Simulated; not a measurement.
Run report: AlHO$_{2}$, geometry relaxation (part 1 of 3)

AlHO$_{2}$ (Pnma, 16 atoms in the cell), computed with DFT, PBE, plane-wave PAW, default files, scalar-relativistic, frozen cores, no spin polarisation.

The structure derives from an entry of the Crystallography Open Database. It belongs to a series of runs on one base structure; here: ions relaxed at fixed cell.

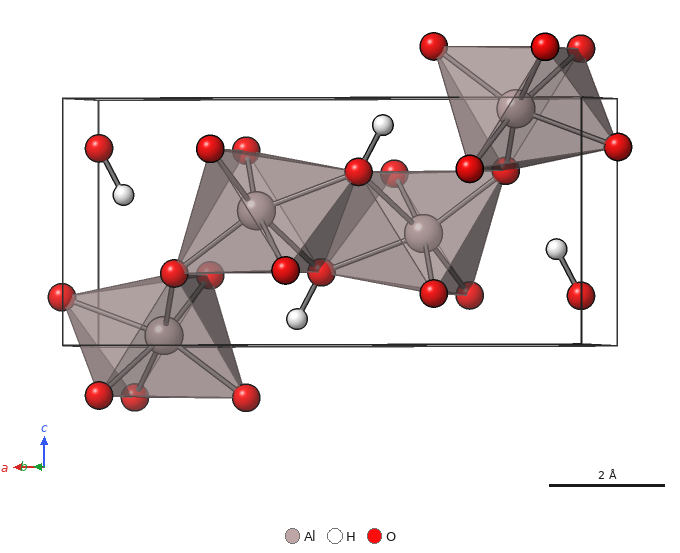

The starting structure (polyhedral view of the cell of the calculation, seen at an oblique angle; polyhedra are completed across the faces of the cell).

**Input**
```yaml
crystal:
  lattice:
    - [9.34, 0.0, 0.0]
    - [0.0, 2.82, 0.0]
    - [0.0, 0.0, 4.335]
  atoms:
    - { symbol: Al, position: [0.8563, 0.25, 0.0451] }
    - { symbol: Al, position: [0.1437, 0.75, 0.9549] }
    - { symbol: Al, position: [0.6437, 0.75, 0.5451] }
    - { symbol: Al, position: [0.3563, 0.25, 0.4549] }
    - { symbol: H, position: [0.1, 0.25, 0.39] }
    - { symbol: H, position: [0.9, 0.75, 0.61] }
    - { symbol: H, position: [0.4, 0.75, 0.89] }
    - { symbol: H, position: [0.6, 0.25, 0.11] }
    - { symbol: O, position: [0.198, 0.25, 0.708] }
    - { symbol: O, position: [0.802, 0.75, 0.292] }
    - { symbol: O, position: [0.302, 0.75, 0.208] }
    - { symbol: O, position: [0.698, 0.25, 0.792] }
    - { symbol: O, position: [0.053, 0.25, 0.201] }
    - { symbol: O, position: [0.947, 0.75, 0.799] }
    - { symbol: O, position: [0.447, 0.75, 0.701] }
    - { symbol: O, position: [0.553, 0.25, 0.299] }
kpoints:
  mp_grid: { grid: [3, 8, 5] }
scf:
  occupations: { method: fermi_dirac, width: 0.02 }
hamiltonian:
  xc: pbe
  pseudopotentials: { kind: paw, frozen_core: stored }
output:
  forces: true
  stress: true
  populations: true
  efg:
    quadrupole_moments_barn: { Al: 0.1466, H: 0.00285783, O: -0.02558 }
  write_density: true
  write_potential: true
  elf: true
  volumetric_format: npy
relax:
  f_tol: 0.02
  max_steps: 60
```

Run as:
```bash
dft run input.yaml --threads 1 --pin off --max-ram 3072MiB --backend cpu --events-out ev --progress --plain --runs-dir out
```

**The program's output**
```
Warning: output.stress: scf.convergence.dr2_threshold = 1e-7 eV (the SCF's general default) is looser than the 1.6e-9 eV advised for a printed stress (1e-10 eV for each atom of the cell: 16). What an SCF threshold leaves in a stress goes as its square root, and in the free energy as the threshold itself, and one threshold admits the most on a small cell: of the crystals measured, under no hybrid functional and no lock of the moments, on runs that ended without the residual-converged pass, on stresses that held no estimate of that error, the worst erred by over 100 MPa in a component at 1e-7 eV an atom and by under 5 at 1e-10. Every solve of this run answers to scf.convergence.dr2_threshold, and the tensor of one is reported: a single SCF on the reported geometry and on this run's grids (its basis.xc_grid and basis.ecutrho_ratio typed), with scf.convergence.dr2_threshold at 1.6e-9 eV or tighter, prints it and tightens no other solve. Else set scf.convergence.dr2_threshold to 1.6e-9 eV or tighter. The threshold is an SCF's pass mark: one that does not reach it within its budget of iterations ends unconverged, or closes short of it on a stop that the run arms, and scf.convergence.dr2_threshold's page says what that costs each kind of run
Engine: dft, x86_64-unknown-linux-gnu
Pseudopotentials: kind: paw
Pseudopotential: Al, paw, valence charge 3, recommended cutoff 420 eV (normal), Al.paw
Pseudopotential: H, paw, valence charge 1, recommended cutoff 420 eV (normal), H.paw
Pseudopotential: O, paw, valence charge 6, recommended cutoff 420 eV (normal), O.paw
Functional definition: PBE
  parameter kappa = 0.804
  parameter beta = 0.06672455060314922
  exchange = pbe_x(kappa = kappa, mu = beta*pi^2/3)
  correlation = pbe_c(beta = beta)
Crystal: 16 atoms, lattice volume = 114.179 Å³
Basis set: ecut = 420 eV, 2261 PW (Γ), exchange–correlation on 128×40×60 points (8 copies of the dense FFT grid, shifted against one another)
Bands: 48, of which v1, the nominal top of the filled ones, is band 32 counted from 1 (31 counted from 0)
Symmetry: 8 space group operations
Space group: Pnma (ITA 62), of the structure as read, at distance tolerance 4.9e-5 Å
k-points: 30 of 120
Non-local potential: Al, projectors of the file, l = 0: 2, l = 1: 2, l = 2: 1
Non-local potential: H, projectors of the file, l = 0: 2, l = 1: 1
Non-local potential: O, projectors of the file, l = 0: 2, l = 1: 2, l = 2: 1
PAW form: soft (Blöchl's): semilocal exchange-correlation on the pseudo side does not see the compensation charge
PAW one-centre angular grid: Al, 110 points (default); XC on 64 Gauss nodes
PAW one-centre angular grid: H, 110 points (default); XC on 64 Gauss nodes
PAW one-centre angular grid: O, 110 points (default); XC on 64 Gauss nodes
Initial density: superposition of atomic densities (neutral atoms: chi_scale 0, normalization atom), corrected by the library's trained network
Initial wavefunctions: pseudopotential atomic-orbital guess
Functional: x = pbe(κ = 0.804, μ = 0.2195149727645171), c = pbe(β = 0.06672455060314922)
SCF iter   1: F=—  HF=-6768.620656 eV  |F-HF|=—  |Δ(HF+E_count)|=         —  Δρ=1.99e-3  dr2=2.13e-3  ethr=1.77e-3  ⟨swp⟩=7.7  Hψ=7356  notcnv=0  defer=65
preconditioner: auto → Resta (q_TF=auto, 2.477 Å⁻¹)  ε∞=3.2  [insulator: Δε(μ)=6.239 eV  Ē_g=18.859 eV  σ=0.020 eV  W_gap=1.00  n_scr=22 (ndim 8)  ℏωp=27.8 eV  f_vac=0.001  D(μ)=0.00/eV (n_scr^D=0)  ε∞_Penn≈3.2]
SCF iter   2: F=—  HF=-6768.616477 eV  |F-HF|=—  |Δ(HF+E_count)|=   4.18e-3  Δρ=1.09e-3  dr2=5.08e-4  ethr=3.32e-6  ⟨swp⟩=3.0  Hψ=3115  notcnv=0  defer=262
SCF iter   3: F=—  HF=-6768.615216 eV  |F-HF|=—  |Δ(HF+E_count)|=   1.26e-3  Δρ=4.76e-4  dr2=1.30e-4  ethr=7.94e-7  ⟨swp⟩=2.0  Hψ=1865  notcnv=0  defer=262
SCF iter   4: F=—  HF=-6768.614959 eV  |F-HF|=—  |Δ(HF+E_count)|=   2.58e-4  Δρ=8.18e-5  dr2=5.59e-6  ethr=2.03e-7  ⟨swp⟩=2.0  Hψ=2079  notcnv=0  defer=262
iter 5 did not close the SCF: its close was put off for the readings that it lacked (scf_convergence_deferred on its scf_iter line)
SCF iter   5: F=-6768.614955 eV  HF=-6768.614956 eV  |F-HF|=6.60e-7  |Δ(HF+E_count)|=   2.63e-6  Δρ=3.28e-5  dr2=9.37e-7  ethr=8.73e-9  ⟨swp⟩=2.2  Hψ=2135  notcnv=0  defer=262
SCF iter   6: F=-6768.614956 eV  HF=-6768.614956 eV  |F-HF|=7.64e-8  |Δ(HF+E_count)|=   1.58e-7  Δρ=1.30e-5  dr2=1.21e-7  ethr=1.46e-9  ⟨swp⟩=8.2  Hψ=9220  notcnv=0
SCF 1 converged in 6 iterations: F = -6768.614956 eV  dr2 = 1.21e-7
  greatest PAW one-centre occupation: 0.866 electrons in one spin orbital (limit 2), on the O atom at site 15 (counted from 0), in its partial waves of l = 0
relax step   1: F+E_penalty+E_count = -6768.61495582 eV  Δ(F+E_penalty+E_count) = +0.000e0 eV  max|allowed force component| = 3.458e0 eV/Å  Δτ_max = 0.0000 Å  (6 SCF iters, dr2 threshold 1.00e-5 eV, accepted)
Initial density: handed on by an earlier stage of this run
Initial wavefunctions: those handed on with the density
iter 1 solved again at ethr=1.69e-4 eV; its pass at ethr=3.10e-3 eV (dr2=1.08e-1 eV) is discarded
SCF iter   1: F=—  HF=-6769.226461 eV  |F-HF|=—  |Δ(HF+E_count)|=         —  Δρ=1.51e-2  dr2=1.09e-1  ethr=1.69e-4  ⟨swp⟩=1.7  Hψ=5456  notcnv=0  defer=266
preconditioner: auto → Resta (q_TF=auto, 2.477 Å⁻¹)  ε∞=3.2  [insulator: Δε(μ)=6.149 eV  Ē_g=18.659 eV  σ=0.020 eV  W_gap=1.00  n_scr=22 (ndim 8)  ℏωp=27.8 eV  f_vac=0.000  D(μ)=0.00/eV (n_scr^D=0)  ε∞_Penn≈3.2]
SCF iter   2: F=—  HF=-6769.213624 eV  |F-HF|=—  |Δ(HF+E_count)|=   1.28e-2  Δρ=7.06e-3  dr2=1.89e-2  ethr=1.69e-4  ⟨swp⟩=2.2  Hψ=2134  notcnv=0  defer=266
SCF iter   3: F=—  HF=-6769.214869 eV  |F-HF|=—  |Δ(HF+E_count)|=   1.25e-3  Δρ=2.38e-3  dr2=2.59e-3  ethr=2.95e-5  ⟨swp⟩=2.3  Hψ=2136  notcnv=0  defer=266
SCF iter   4: F=—  HF=-6769.215097 eV  |F-HF|=—  |Δ(HF+E_count)|=   2.28e-4  Δρ=3.97e-4  dr2=1.01e-4  ethr=4.04e-6  ⟨swp⟩=2.0  Hψ=2106  notcnv=0  defer=266
SCF iter   5: F=—  HF=-6769.215131 eV  |F-HF|=—  |Δ(HF+E_count)|=   3.31e-5  Δρ=1.53e-4  dr2=1.81e-5  ethr=1.56e-7  ⟨swp⟩=8.7  Hψ=9803  notcnv=0
SCF iter   6: F=-6769.215136 eV  HF=-6769.215135 eV  |F-HF|=5.77e-7  |Δ(HF+E_count)|=   4.82e-6  Δρ=3.19e-5  dr2=8.39e-7  ethr=2.83e-8  ⟨swp⟩=9.8  Hψ=8896  notcnv=0
SCF 2 converged in 6 iterations: F = -6769.215136 eV  dr2 = 8.39e-7
  Residual-converged pass: ⟨swp⟩=1.1  Hψ=1562  notcnv=0  max |occ|·‖R‖ = 7.0e-9 eV (tolerance 1.0e-8 eV)  dr2=8.39e-7  dr2_onsite=1.57e-8  max |Δocc| = 0.0e0
  greatest PAW one-centre occupation: 0.863 electrons in one spin orbital (limit 2), on the O atom at site 15 (counted from 0), in its partial waves of l = 0
relax step   2: F+E_penalty+E_count = -6769.21513599 eV  Δ(F+E_penalty+E_count) = -6.002e-1 eV  max|allowed force component| = 1.198e0 eV/Å  Δτ_max = 0.1080 Å  (6 SCF iters, dr2 threshold 1.00e-4 eV, accepted)
SCF iter   1: F=—  HF=-6769.346931 eV  |F-HF|=—  |Δ(HF+E_count)|=         —  Δρ=7.84e-3  dr2=2.73e-2  ethr=6.89e-4  ⟨swp⟩=4.2  Hψ=3703  notcnv=0  defer=269
preconditioner: auto → Resta (q_TF=auto, 2.477 Å⁻¹)  ε∞=3.2  [insulator: Δε(μ)=6.125 eV  Ē_g=18.551 eV  σ=0.020 eV  W_gap=1.00  n_scr=22 (ndim 8)  ℏωp=27.8 eV  f_vac=0.000  D(μ)=0.00/eV (n_scr^D=0)  ε∞_Penn≈3.2]
SCF iter   2: F=—  HF=-6769.345075 eV  |F-HF|=—  |Δ(HF+E_count)|=   1.86e-3  Δρ=3.78e-3  dr2=5.24e-3  ethr=4.27e-5  ⟨swp⟩=2.8  Hψ=2762  notcnv=0  defer=269
SCF iter   3: F=—  HF=-6769.346119 eV  |F-HF|=—  |Δ(HF+E_count)|=   1.04e-3  Δρ=1.18e-3  dr2=6.74e-4  ethr=8.19e-6  ⟨swp⟩=2.5  Hψ=2178  notcnv=0  defer=269
SCF iter   4: F=—  HF=-6769.346244 eV  |F-HF|=—  |Δ(HF+E_count)|=   1.24e-4  Δρ=2.03e-4  dr2=3.39e-5  ethr=1.05e-6  ⟨swp⟩=2.0  Hψ=1887  notcnv=0  defer=269
SCF iter   5: F=-6769.346257 eV  HF=-6769.346257 eV  |F-HF|=1.97e-7  |Δ(HF+E_count)|=   1.34e-5  Δρ=9.07e-5  dr2=6.76e-6  ethr=5.30e-8  ⟨swp⟩=9.7  Hψ=10472  notcnv=0
SCF 3 converged in 5 iterations: F = -6769.346257 eV  dr2 = 6.76e-6
  greatest PAW one-centre occupation: 0.862 electrons in one spin orbital (limit 2), on the O atom at site 15 (counted from 0), in its partial waves of l = 0
relax step   3: F+E_penalty+E_count = -6769.34625692 eV  Δ(F+E_penalty+E_count) = -1.311e-1 eV  max|allowed force component| = 1.481e-1 eV/Å  Δτ_max = 0.0725 Å  (5 SCF iters, dr2 threshold 8.97e-5 eV, accepted)
SCF iter   1: F=—  HF=-6769.386316 eV  |F-HF|=—  |Δ(HF+E_count)|=         —  Δρ=7.54e-3  dr2=5.06e-2  ethr=4.22e-4  ⟨swp⟩=4.3  Hψ=3771  notcnv=0  defer=272
preconditioner: auto → Resta (q_TF=auto, 2.477 Å⁻¹)  ε∞=3.2  [insulator: Δε(μ)=6.255 eV  Ē_g=18.578 eV  σ=0.020 eV  W_gap=1.00  n_scr=22 (ndim 8)  ℏωp=27.8 eV  f_vac=0.000  D(μ)=0.00/eV (n_scr^D=0)  ε∞_Penn≈3.2]
SCF iter   2: F=—  HF=-6769.374330 eV  |F-HF|=—  |Δ(HF+E_count)|=   1.20e-2  Δρ=4.18e-3  dr2=1.49e-2  ethr=7.91e-5  ⟨swp⟩=2.0  Hψ=1882  notcnv=0  defer=277
SCF iter   3: F=—  HF=-6769.371016 eV  |F-HF|=—  |Δ(HF+E_count)|=   3.31e-3  Δρ=1.02e-3  dr2=8.31e-4  ethr=2.33e-5  ⟨swp⟩=2.1  Hψ=2060  notcnv=0  defer=277
SCF iter   4: F=—  HF=-6769.370739 eV  |F-HF|=—  |Δ(HF+E_count)|=   2.77e-4  Δρ=3.69e-4  dr2=8.00e-5  ethr=1.30e-6  ⟨swp⟩=2.0  Hψ=1956  notcnv=0  defer=277
SCF iter   5: F=—  HF=-6769.370741 eV  |F-HF|=—  |Δ(HF+E_count)|=   1.44e-6  Δρ=6.53e-5  dr2=3.44e-6  ethr=1.25e-7  ⟨swp⟩=2.8  Hψ=2014  notcnv=0  defer=277
SCF iter   6: F=-6769.370742 eV  HF=-6769.370742 eV  |F-HF|=1.47e-7  |Δ(HF+E_count)|=   9.99e-7  Δρ=2.28e-5  dr2=4.34e-7  ethr=2.14e-9  ⟨swp⟩=9.0  Hψ=8613  notcnv=0
SCF 4 converged in 6 iterations: F = -6769.370742 eV  dr2 = 4.34e-7
relax step   4: F+E_penalty+E_count = -6769.37074162 eV  Δ(F+E_penalty+E_count) = -2.448e-2 eV  max|allowed force component| = 2.968e-1 eV/Å  Δτ_max = 0.0521 Å  (6 SCF iters, dr2 threshold 1.37e-6 eV, accepted)
SCF iter   1: F=—  HF=-6769.381824 eV  |F-HF|=—  |Δ(HF+E_count)|=         —  Δρ=1.90e-3  dr2=2.68e-3  ethr=4.31e-5  ⟨swp⟩=3.6  Hψ=3469  notcnv=0  defer=277
preconditioner: auto → Resta (q_TF=auto, 2.477 Å⁻¹)  ε∞=3.2  [insulator: Δε(μ)=6.269 eV  Ē_g=18.587 eV  σ=0.020 eV  W_gap=1.00  n_scr=22 (ndim 8)  ℏωp=27.8 eV  f_vac=0.000  D(μ)=0.00/eV (n_scr^D=0)  ε∞_Penn≈3.2]
SCF iter   2: F=—  HF=-6769.381151 eV  |F-HF|=—  |Δ(HF+E_count)|=   6.73e-4  Δρ=8.45e-4  dr2=5.03e-4  ethr=4.19e-6  ⟨swp⟩=2.0  Hψ=2438  notcnv=0  defer=277
SCF iter   3: F=—  HF=-6769.381072 eV  |F-HF|=—  |Δ(HF+E_count)|=   7.91e-5  Δρ=3.61e-4  dr2=8.91e-5  ethr=7.87e-7  ⟨swp⟩=2.9  Hψ=1988  notcnv=0  defer=277
SCF iter   4: F=-6769.381064 eV  HF=-6769.381064 eV  |F-HF|=7.19e-7  |Δ(HF+E_count)|=   8.17e-6  Δρ=6.56e-5  dr2=2.61e-6  ethr=8.60e-9  ⟨swp⟩=8.1  Hψ=9423  notcnv=0
SCF 5 converged in 4 iterations: F = -6769.381064 eV  dr2 = 2.61e-6
relax step   5: F+E_penalty+E_count = -6769.38106434 eV  Δ(F+E_penalty+E_count) = -1.032e-2 eV  max|allowed force component| = 5.724e-2 eV/Å  Δτ_max = 0.0110 Å  (4 SCF iters, dr2 threshold 5.51e-6 eV, accepted)
SCF iter   1: F=—  HF=-6769.382702 eV  |F-HF|=—  |Δ(HF+E_count)|=         —  Δρ=9.51e-4  dr2=5.25e-4  ethr=1.45e-5  ⟨swp⟩=2.9  Hψ=3209  notcnv=0  defer=274
preconditioner: auto → Resta (q_TF=auto, 2.477 Å⁻¹)  ε∞=3.2  [insulator: Δε(μ)=6.280 eV  Ē_g=18.589 eV  σ=0.020 eV  W_gap=1.00  n_scr=22 (ndim 8)  ℏωp=27.8 eV  f_vac=0.000  D(μ)=0.00/eV (n_scr^D=0)  ε∞_Penn≈3.2]
SCF iter   2: F=—  HF=-6769.382644 eV  |F-HF|=—  |Δ(HF+E_count)|=   5.73e-5  Δρ=4.90e-4  dr2=1.16e-4  ethr=8.20e-7  ⟨swp⟩=2.0  Hψ=2350  notcnv=0  defer=274
SCF iter   3: F=—  HF=-6769.382650 eV  |F-HF|=—  |Δ(HF+E_count)|=   5.87e-6  Δρ=1.76e-4  dr2=2.15e-5  ethr=1.81e-7  ⟨swp⟩=2.7  Hψ=2078  notcnv=0  defer=274
SCF iter   4: F=—  HF=-6769.382573 eV  |F-HF|=—  |Δ(HF+E_count)|=   7.68e-5  Δρ=2.72e-5  dr2=5.27e-7  ethr=3.36e-8  ⟨swp⟩=2.4  Hψ=1886  notcnv=0  defer=274
SCF iter   5: F=-6769.382574 eV  HF=-6769.382574 eV  |F-HF|=1.29e-8  |Δ(HF+E_count)|=   3.39e-7  Δρ=8.56e-6  dr2=5.78e-8  ethr=1.56e-10  ⟨swp⟩=8.2  Hψ=7818  notcnv=0
SCF 6 converged in 5 iterations: F = -6769.382574 eV  dr2 = 5.78e-8
relax step   6: F+E_penalty+E_count = -6769.38257380 eV  Δ(F+E_penalty+E_count) = -1.509e-3 eV  max|allowed force component| = 4.862e-2 eV/Å  Δτ_max = 0.0091 Å  (5 SCF iters, accepted)
SCF iter   1: F=—  HF=-6769.382996 eV  |F-HF|=—  |Δ(HF+E_count)|=         —  Δρ=8.71e-4  dr2=9.37e-4  ethr=4.49e-6  ⟨swp⟩=2.8  Hψ=3188  notcnv=0  defer=274
preconditioner: auto → Resta (q_TF=auto, 2.477 Å⁻¹)  ε∞=3.2  [insulator: Δε(μ)=6.300 eV  Ē_g=18.578 eV  σ=0.020 eV  W_gap=1.00  n_scr=22 (ndim 8)  ℏωp=27.8 eV  f_vac=0.000  D(μ)=0.00/eV (n_scr^D=0)  ε∞_Penn≈3.2]
SCF iter   2: F=—  HF=-6769.382735 eV  |F-HF|=—  |Δ(HF+E_count)|=   2.62e-4  Δρ=4.24e-4  dr2=2.09e-4  ethr=1.46e-6  ⟨swp⟩=1.6  Hψ=1985  notcnv=0  defer=274
SCF iter   3: F=—  HF=-6769.382669 eV  |F-HF|=—  |Δ(HF+E_count)|=   6.63e-5  Δρ=1.50e-4  dr2=2.73e-5  ethr=3.27e-7  ⟨swp⟩=2.0  Hψ=1884  notcnv=0  defer=274
SCF iter   4: F=—  HF=-6769.382596 eV  |F-HF|=—  |Δ(HF+E_count)|=   7.25e-5  Δρ=4.14e-5  dr2=1.48e-6  ethr=4.27e-8  ⟨swp⟩=2.0  Hψ=1730  notcnv=0  defer=274
SCF iter   5: F=—  HF=-6769.382596 eV  |F-HF|=—  |Δ(HF+E_count)|=  9.40e-10  Δρ=1.57e-5  dr2=2.18e-7  ethr=2.31e-9  ⟨swp⟩=2.2  Hψ=2032  notcnv=0  defer=274
SCF iter   6: F=-6769.382596 eV  HF=-6769.382596 eV  |F-HF|=6.42e-9  |Δ(HF+E_count)|=   2.01e-8  Δρ=4.41e-6  dr2=1.25e-8  ethr=1.56e-10  ⟨swp⟩=8.0  Hψ=7473  notcnv=0
SCF 7 converged in 6 iterations: F = -6769.382596 eV  dr2 = 1.25e-8
relax step   7: F+E_penalty+E_count = -6769.38259607 eV  Δ(F+E_penalty+E_count) = -2.226e-5 eV  max|allowed force component| = 5.374e-2 eV/Å  Δτ_max = 0.0052 Å  (6 SCF iters, accepted)
```

The run behind this (16 atoms in its input) needed 48 s of wall time on one thread of Intel Xeon Platinum 8488C (Sapphire Rapids), with a peak memory of 0.48 GiB. The host was shared, and the program was a development build.
